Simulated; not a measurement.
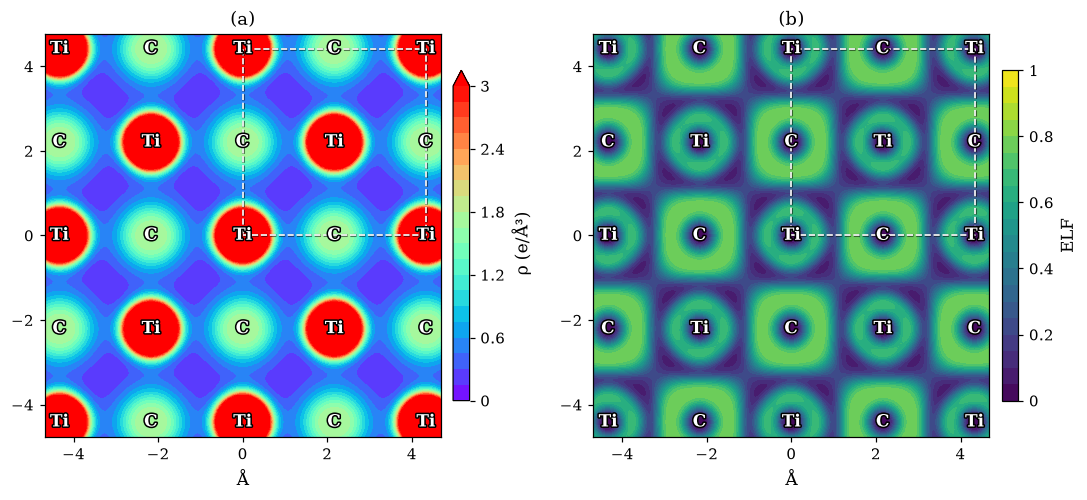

Figure 1: TiC. (a) valence charge density (pseudo); (b) ELF on the (100) plane of the conventional cell.

Space group Fmmm; changed on purpose from its base cell (strain +0.0187 x Voigt [1, -1, 0, 0, 0, 0], atoms carried along); computed without spin polarisation.

Method: DFT PBE, scalar-relativistic, plane waves, PAW.

Core electrons are frozen (PAW), and the valence fields are smoothed inside the atomic spheres.

**Interpret the plot.**

- The section cuts through Ti and C sites.
- Ti–C (2.17 Å): ρ at the midpoint is about 0.51 e/Å³; the ELF peaks at about 0.80 in the valence shell of C, 0.7 Å from its nucleus, and is about 0.30 at the midpoint.
- Ti–C (2.21 Å): ρ at the midpoint is about 0.47 e/Å³; the ELF peaks at about 0.80 in the valence shell of C, 0.7 Å from its nucleus, and is about 0.25 at the midpoint.
- Between the atoms the lowest density in this plane is 0.19 e/Å³.
- The features right at Ti lie inside the PAW spheres, where the map follows smoothed inner orbitals and isn't to be read closely.

Time and hardware: the PBE single point behind this (2 atoms in its input) needed 18 s on one thread of Intel Xeon 6975P-C (Granite Rapids), with a peak memory of 0.76 GiB. The host was shared with other jobs. The program was a development build.
